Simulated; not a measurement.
Run report: NbN, geometry relaxation (part 3 of 3)

The same run, continued: NbN (slab, 24 atoms in the cell); DFT PBE, scalar-relativistic, plane waves, PAW, no spin polarisation; cutoff 420 eV, 4×4×1 k-mesh, Gaussian smearing of 0.1 eV. The structure derives from an entry of the Crystallography Open Database. The input holds or restrains some coordinates. It belongs to a series of runs on one base structure; here: clean slab, lower planes held.

Geometry of the input (Å; fractional positions):
```
6.2530  0.0000  0.0000
-3.1265  5.4153  0.0000
0.0000  0.0000  22.3819
Nb 0.1667  0.3333  0.3574
Nb 0.1667  0.8333  0.3574
Nb 0.6667  0.3333  0.3574
Nb 0.6667  0.8333  0.3574
N  0.3333  0.1667  0.4145
N  0.3333  0.6667  0.4145
N  0.8333  0.1667  0.4145
N  0.8333  0.6667  0.4145
Nb 0.5000  0.5000  0.4715
Nb 0.5000  0.0000  0.4715
Nb -0.0000  0.5000  0.4715
Nb 0.0000  0.0000  0.4715
N  0.6667  0.3333  0.5285
N  0.6667  0.8333  0.5285
N  0.1667  0.3333  0.5285
N  0.1667  0.8333  0.5285
Nb 0.8333  0.6667  0.5855
Nb 0.8333  0.1667  0.5855
Nb 0.3333  0.6667  0.5855
Nb 0.3333  0.1667  0.5855
N  -0.0000  0.5000  0.6426
N  0.0000  0.0000  0.6426
N  0.5000  0.5000  0.6426
N  0.5000  0.0000  0.6426
```

Output, continued:
```
  k-point 3: bands = ["-52.9380", "-52.9062", "-52.9062", "-52.8743", "-52.8603", "-52.8312", "-52.8312", "-52.8021", "-52.1493", "-52.1229", "-52.1229", "-52.0964", "-29.4200", "-29.3457", "-29.3386", "-29.3386", "-29.2686", "-29.2686", "-29.2535", "-29.2097", "-29.1148", "-29.1148", "-29.1082", "-29.0840", "-29.0083", "-28.9793", "-28.9544", "-28.9544", "-28.8751", "-28.8751", "-28.8742", "-28.8742", "-28.8554", "-28.8369", "-28.8369", "-28.7570", "-28.3733", "-28.3260", "-28.3147", "-28.3147", "-28.2867", "-28.2867", "-28.2843", "-28.1959", "-28.1038", "-28.0042", "-28.0042", "-27.9307", "-12.9414", "-12.6409", "-12.6409", "-12.5272", "-12.3717", "-12.3308", "-12.3308", "-12.1646", "-10.9208", "-10.7887", "-10.7887", "-10.5898", "-4.0050", "-3.9047", "-3.8459", "-3.8459", "-3.4113", "-3.4113", "-3.3270", "-3.3107", "-2.9819", "-2.9577", "-2.9577", "-2.7205", "-2.6774", "-2.6000", "-2.6000", "-2.5604", "-2.3002", "-2.2586", "-2.2390", "-2.1917", "-2.1917", "-1.9655", "-1.9655", "-1.8171", "-1.5919", "-1.5919", "-1.5790", "-1.4891", "-0.3004", "0.0088", "0.0088", "0.1038", "0.1038", "0.1652", "0.4492", "0.4791", "1.3598", "1.3598", "1.5531", "1.8933", "2.0753", "2.3277", "2.3277", "2.8254", "2.9409", "3.2505", "3.2505", "3.2922", "3.4378", "3.5366", "3.5366", "3.7839", "4.0816", "4.1497", "4.2345", "4.4437", "4.4437", "4.5664", "4.5664", "4.6160", "4.7002", "4.7668", "4.8423", "4.8991", "4.9995", "4.9995", "5.2302", "5.2901", "5.2901", "5.3768", "5.4922", "5.4922"]
--- Relaxed structure (5 steps of the walk, 5 accepted, 0 SCFs on fresh bases) ---
  F+E_penalty+E_count = -59248.62859635 eV   max|allowed force component| = 1.541e-2 eV/Å
  atoms:
    - { symbol: Nb, position: [0.16666666666666663, 0.33333333333333337, 0.35743091299999996] }
    - { symbol: Nb, position: [0.16666666666666663, 0.8333333333333333, 0.35743091299999996] }
    - { symbol: Nb, position: [0.6666666666666666, 0.33333333333333337, 0.35743091299999996] }
    - { symbol: Nb, position: [0.6666666666666666, 0.8333333333333333, 0.35743091299999996] }
    - { symbol: N, position: [0.33333333333333337, 0.16666666666666663, 0.4144585478] }
    - { symbol: N, position: [0.33333333333333337, 0.6666666666666665, 0.4144585478] }
    - { symbol: N, position: [0.8333333333333334, 0.16666666666666663, 0.4144585478] }
    - { symbol: N, position: [0.8333333333333333, 0.6666666666666665, 0.4144585478] }
    - { symbol: Nb, position: [0.5, 0.4999999999999999, 0.47148618259999997] }
    - { symbol: Nb, position: [0.5, 0.0, 0.47148618259999997] }
    - { symbol: Nb, position: [-5.551115123125783e-17, 0.5, 0.47148618259999997] }
    - { symbol: Nb, position: [0.0, 0.0, 0.47148618259999997] }
    - { symbol: N, position: [0.6666666666666666, 0.33333333333333337, 0.5277352364108108] }
    - { symbol: N, position: [0.6666666666666666, 0.8333333333333333, 0.5277352364108108] }
    - { symbol: N, position: [0.16666666666666663, 0.33333333333333337, 0.5277352364108108] }
    - { symbol: N, position: [0.16666666666666663, 0.8333333333333333, 0.5277352364108108] }
    - { symbol: Nb, position: [0.8333333333333333, 0.6666666666666665, 0.5912618022621633] }
    - { symbol: Nb, position: [0.8333333333333334, 0.16666666666666663, 0.5912618022621633] }
    - { symbol: Nb, position: [0.33333333333333337, 0.6666666666666665, 0.5912618022621633] }
    - { symbol: Nb, position: [0.33333333333333337, 0.16666666666666663, 0.5912618022621633] }
    - { symbol: N, position: [-5.551115123125783e-17, 0.5, 0.6311023914940765] }
    - { symbol: N, position: [-1.753903290464848e-18, -8.769516452184006e-19, 0.6311023914940765] }
    - { symbol: N, position: [0.5, 0.4999999999999999, 0.6311023914940765] }
    - { symbol: N, position: [0.5, -8.769516451109271e-19, 0.6311023914940765] }
```

Trajectory as extended XYZ (Å, eV, eV/Å), 5 frames, from step=1 to step=5:
```
24
Lattice="6.2530 0.0000 0.0000 -3.1265 5.4153 0.0000 0.0000 0.0000 22.3819" Properties=species:S:1:pos:R:3:forces:R:3 step=1 energy=-59244.78659
Nb    0.0000    1.8051    8.0000    0.0000   0.0000   0.7449
Nb   -1.5633    4.5127    8.0000    0.0000   0.0000   0.7449
Nb    3.1265    1.8051    8.0000    0.0000   0.0000   0.7449
Nb    1.5633    4.5127    8.0000    0.0000   0.0000   0.7449
N     1.5633    0.9025    9.2764    0.0000   0.0000  -1.1784
N     0.0000    3.6102    9.2764    0.0000   0.0000  -1.1784
N     4.6898    0.9025    9.2764    0.0000   0.0000  -1.1784
N     3.1265    3.6102    9.2764    0.0000   0.0000  -1.1784
Nb    1.5633    2.7076   10.5528    0.0000   0.0000   0.3896
Nb    3.1265    0.0000   10.5528    0.0000   0.0000   0.3896
Nb   -1.5633    2.7076   10.5528    0.0000   0.0000   0.3896
Nb    0.0000    0.0000   10.5528    0.0000   0.0000   0.3896
N     3.1265    1.8051   11.8292    0.0000   0.0000  -0.5705
N     1.5633    4.5127   11.8292    0.0000   0.0000  -0.5705
N     0.0000    1.8051   11.8292    0.0000   0.0000  -0.5705
N    -1.5633    4.5127   11.8292    0.0000   0.0000  -0.5705
Nb    3.1265    3.6102   13.1056    0.0000   0.0000   4.9913
Nb    4.6898    0.9025   13.1056    0.0000   0.0000   4.9913
Nb    0.0000    3.6102   13.1056    0.0000   0.0000   4.9913
Nb    1.5633    0.9025   13.1056    0.0000   0.0000   4.9913
N    -1.5633    2.7076   14.3819    0.0000   0.0000  -4.3769
N     0.0000    0.0000   14.3819    0.0000   0.0000  -4.3769
N     1.5633    2.7076   14.3819    0.0000   0.0000  -4.3769
N     3.1265    0.0000   14.3819    0.0000   0.0000  -4.3769
24
Lattice="6.2530 0.0000 0.0000 -3.1265 5.4153 0.0000 0.0000 0.0000 22.3819" Properties=species:S:1:pos:R:3:forces:R:3 step=2 energy=-59248.46145
Nb    0.0000    1.8051    8.0000    0.0000   0.0000   0.9371
Nb   -1.5633    4.5127    8.0000    0.0000   0.0000   0.9371
Nb    3.1265    1.8051    8.0000    0.0000   0.0000   0.9371
Nb    1.5633    4.5127    8.0000    0.0000   0.0000   0.9371
N     1.5633    0.9025    9.2764    0.0000   0.0000  -1.0921
N     0.0000    3.6102    9.2764    0.0000   0.0000  -1.0921
N     4.6898    0.9025    9.2764    0.0000   0.0000  -1.0921
N     3.1265    3.6102    9.2764    0.0000   0.0000  -1.0921
Nb    1.5633    2.7076   10.5528    0.0000   0.0000   0.5283
Nb    3.1265    0.0000   10.5528    0.0000   0.0000   0.5283
Nb   -1.5633    2.7076   10.5528    0.0000   0.0000   0.5283
Nb    0.0000    0.0000   10.5528    0.0000   0.0000   0.5283
N     3.1265    1.8051   11.8552    0.0000   0.0000  -0.4673
N     1.5633    4.5127   11.8552    0.0000   0.0000  -0.4673
N     0.0000    1.8051   11.8552    0.0000   0.0000  -0.4673
N    -1.5633    4.5127   11.8552    0.0000   0.0000  -0.4673
Nb    3.1265    3.6102   13.2292    0.0000   0.0000   1.0210
Nb    4.6898    0.9025   13.2292    0.0000   0.0000   1.0210
Nb    0.0000    3.6102   13.2292    0.0000   0.0000   1.0210
Nb    1.5633    0.9025   13.2292    0.0000   0.0000   1.0210
N    -1.5633    2.7076   14.1876    0.0000   0.0000  -0.9235
N     0.0000    0.0000   14.1876    0.0000   0.0000  -0.9235
N     1.5633    2.7076   14.1876    0.0000   0.0000  -0.9235
N     3.1265    0.0000   14.1876    0.0000   0.0000  -0.9235
24
Lattice="6.2530 0.0000 0.0000 -3.1265 5.4153 0.0000 0.0000 0.0000 22.3819" Properties=species:S:1:pos:R:3:forces:R:3 step=3 energy=-59248.61521
Nb    0.0000    1.8051    8.0000    0.0000   0.0000   0.9817
Nb   -1.5633    4.5127    8.0000    0.0000   0.0000   0.9817
Nb    3.1265    1.8051    8.0000    0.0000   0.0000   0.9817
Nb    1.5633    4.5127    8.0000    0.0000   0.0000   0.9817
N     1.5633    0.9025    9.2764    0.0000   0.0000  -1.1369
N     0.0000    3.6102    9.2764    0.0000   0.0000  -1.1369
N     4.6898    0.9025    9.2764    0.0000   0.0000  -1.1369
N     3.1265    3.6102    9.2764    0.0000   0.0000  -1.1369
Nb    1.5633    2.7076   10.5528    0.0000   0.0000   0.0227
Nb    3.1265    0.0000   10.5528    0.0000   0.0000   0.0227
Nb   -1.5633    2.7076   10.5528    0.0000   0.0000   0.0227
Nb    0.0000    0.0000   10.5528    0.0000   0.0000   0.0227
N     3.1265    1.8051   11.8081    0.0000   0.0000  -0.1034
N     1.5633    4.5127   11.8081    0.0000   0.0000  -0.1034
N     0.0000    1.8051   11.8081    0.0000   0.0000  -0.1034
N    -1.5633    4.5127   11.8081    0.0000   0.0000  -0.1034
Nb    3.1265    3.6102   13.2071    0.0000   0.0000   0.0856
Nb    4.6898    0.9025   13.2071    0.0000   0.0000   0.0856
Nb    0.0000    3.6102   13.2071    0.0000   0.0000   0.0856
Nb    1.5633    0.9025   13.2071    0.0000   0.0000   0.0856
N    -1.5633    2.7076   14.0931    0.0000   0.0000   0.1507
N     0.0000    0.0000   14.0931    0.0000   0.0000   0.1507
N     1.5633    2.7076   14.0931    0.0000   0.0000   0.1507
N     3.1265    0.0000   14.0931    0.0000   0.0000   0.1507
24
Lattice="6.2530 0.0000 0.0000 -3.1265 5.4153 0.0000 0.0000 0.0000 22.3819" Properties=species:S:1:pos:R:3:forces:R:3 step=4 energy=-59248.62721
Nb    0.0000    1.8051    8.0000    0.0000   0.0000   1.0595
Nb   -1.5633    4.5127    8.0000    0.0000   0.0000   1.0595
Nb    3.1265    1.8051    8.0000    0.0000   0.0000   1.0595
Nb    1.5633    4.5127    8.0000    0.0000   0.0000   1.0595
N     1.5633    0.9025    9.2764    0.0000   0.0000  -1.1233
N     0.0000    3.6102    9.2764    0.0000   0.0000  -1.1233
N     4.6898    0.9025    9.2764    0.0000   0.0000  -1.1233
N     3.1265    3.6102    9.2764    0.0000   0.0000  -1.1233
Nb    1.5633    2.7076   10.5528    0.0000   0.0000   0.1415
Nb    3.1265    0.0000   10.5528    0.0000   0.0000   0.1415
Nb   -1.5633    2.7076   10.5528    0.0000   0.0000   0.1415
Nb    0.0000    0.0000   10.5528    0.0000   0.0000   0.1415
N     3.1265    1.8051   11.8163    0.0000   0.0000  -0.0326
N     1.5633    4.5127   11.8163    0.0000   0.0000  -0.0326
N     0.0000    1.8051   11.8163    0.0000   0.0000  -0.0326
N    -1.5633    4.5127   11.8163    0.0000   0.0000  -0.0326
Nb    3.1265    3.6102   13.2424    0.0000   0.0000  -0.0757
Nb    4.6898    0.9025   13.2424    0.0000   0.0000  -0.0757
Nb    0.0000    3.6102   13.2424    0.0000   0.0000  -0.0757
Nb    1.5633    0.9025   13.2424    0.0000   0.0000  -0.0757
N    -1.5633    2.7076   14.1313    0.0000   0.0000   0.0303
N     0.0000    0.0000   14.1313    0.0000   0.0000   0.0303
N     1.5633    2.7076   14.1313    0.0000   0.0000   0.0303
N     3.1265    0.0000   14.1313    0.0000   0.0000   0.0303
24
Lattice="6.2530 0.0000 0.0000 -3.1265 5.4153 0.0000 0.0000 0.0000 22.3819" Properties=species:S:1:pos:R:3:forces:R:3 step=5 energy=-59248.62860
Nb    0.0000    1.8051    8.0000    0.0000   0.0000   1.0376
Nb   -1.5633    4.5127    8.0000    0.0000   0.0000   1.0376
Nb    3.1265    1.8051    8.0000    0.0000   0.0000   1.0376
Nb    1.5633    4.5127    8.0000    0.0000   0.0000   1.0376
N     1.5633    0.9025    9.2764    0.0000   0.0000  -1.1282
N     0.0000    3.6102    9.2764    0.0000   0.0000  -1.1282
N     4.6898    0.9025    9.2764    0.0000   0.0000  -1.1282
N     3.1265    3.6102    9.2764    0.0000   0.0000  -1.1282
Nb    1.5633    2.7076   10.5528    0.0000   0.0000   0.1036
Nb    3.1265    0.0000   10.5528    0.0000   0.0000   0.1036
Nb   -1.5633    2.7076   10.5528    0.0000   0.0000   0.1036
Nb    0.0000    0.0000   10.5528    0.0000   0.0000   0.1036
N     3.1265    1.8051   11.8117    0.0000   0.0000  -0.0154
N     1.5633    4.5127   11.8117    0.0000   0.0000  -0.0154
N     0.0000    1.8051   11.8117    0.0000   0.0000  -0.0154
N    -1.5633    4.5127   11.8117    0.0000   0.0000  -0.0154
Nb    3.1265    3.6102   13.2336    0.0000   0.0000  -0.0010
Nb    4.6898    0.9025   13.2336    0.0000   0.0000  -0.0010
Nb    0.0000    3.6102   13.2336    0.0000   0.0000  -0.0010
Nb    1.5633    0.9025   13.2336    0.0000   0.0000  -0.0010
N    -1.5633    2.7076   14.1253    0.0000   0.0000   0.0035
N     0.0000    0.0000   14.1253    0.0000   0.0000   0.0035
N     1.5633    2.7076   14.1253    0.0000   0.0000   0.0035
N     3.1265    0.0000   14.1253    0.0000   0.0000   0.0035
```

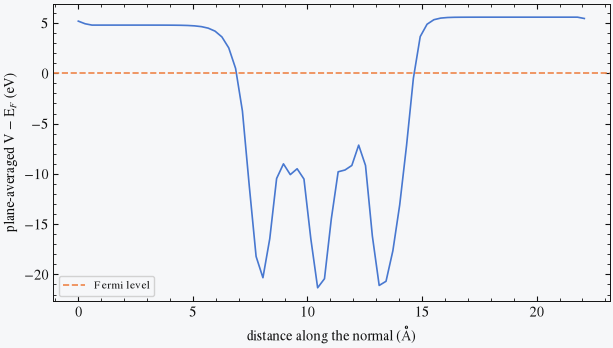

Figure 1. Plane average of the electrostatic potential energy of an electron across the cell, from the Fermi level. The vacuum level lies 5.58 eV above the Fermi level on the upper side and 4.80 eV on the lower.

Key numbers:

| quantity | value |
| --- | --- |
| outcome | converged under the restraints of the input |
| electrons treated | 216 |
| free energy | −59248.6286 eV |
| work function, top face | 5.58 eV |
| work function, bottom face | 4.80 eV |
| Fermi energy | 3.418 eV |
| gap on the k-point mesh | none (metallic) |
| final volume | 757.89 Å³ |
| work function (upper face) | 5.58 eV |
| largest force (length of the vector) at the end, held atoms and coordinates included | 1.128 eV/Å |
| hardware | 4 threads of Intel Xeon (Granite Rapids), 32 GiB of memory available, shared host |
| wall time | 29 s (CPU time 94 s) |
| peak memory | 1.8 GiB |
